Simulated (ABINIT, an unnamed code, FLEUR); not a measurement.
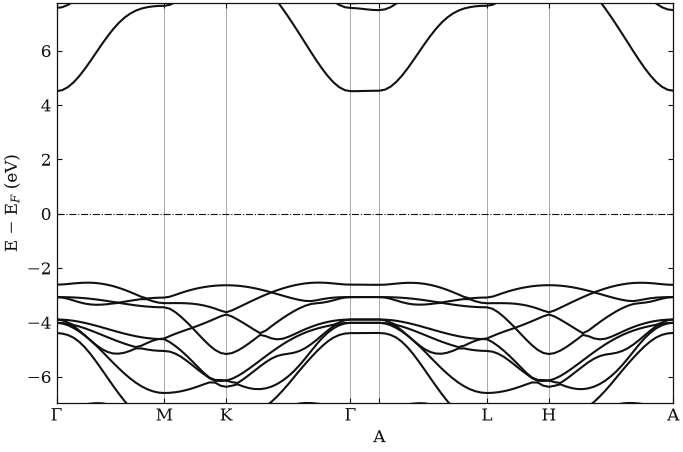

Band structure. Energies are counted from the Fermi level. The path runs straight from each named point to the next.

Which of these calculations gave it?
A. rocksalt LaBi, space group Fm-3m, 2 atoms in the primitive cell (cubic a = 6.565 Å); BLYP
B. Al₂O₃, space group P-6m2 (No. 187), 5 atoms in the cell (a = 2.884 Å, c = 9.337 Å (hexagonal axes)); TB-mBJ
C. rocksalt YSb, space group Fm-3m (No. 225), 2 atoms in the primitive cell (cubic a = 6.190 Å); PBE

Answer. B. The material is gapped. The gap along this path is 7.05 eV and indirect, from the valence-band top between K and Γ to the conduction-band bottom at Γ; the smallest direct gap is 7.12 eV, at Γ. At A the lowest conduction band lies only 0.02 eV higher. At Γ the top valence band lies only 0.07 eV lower. The direct gaps are 7.12 eV at Γ and 7.15 eV at A. A hexagonal (primitive) lattice: the path Γ–M–K–Γ–A–L–H–A runs through the special points of its Brillouin zone.

Computed with ABINIT 10.8.3 (patched build): TB-mBJ, JTH PAW LDA v2.0, no spin polarisation, no spin-orbit coupling, 8×8×2 k mesh, 762 eV cutoff.

The constant c of TB-mBJ comes from the pseudo density here, which moves gaps by up to 0.3 eV between sets of potentials. The PAW data sets were made with another functional. The usual form of Al2O3 is corundum.

Timing: on one thread of Arm Neoverse processors, TB-mBJ band structure in ABINIT (5 atoms), 12 min. The hosts were shared.
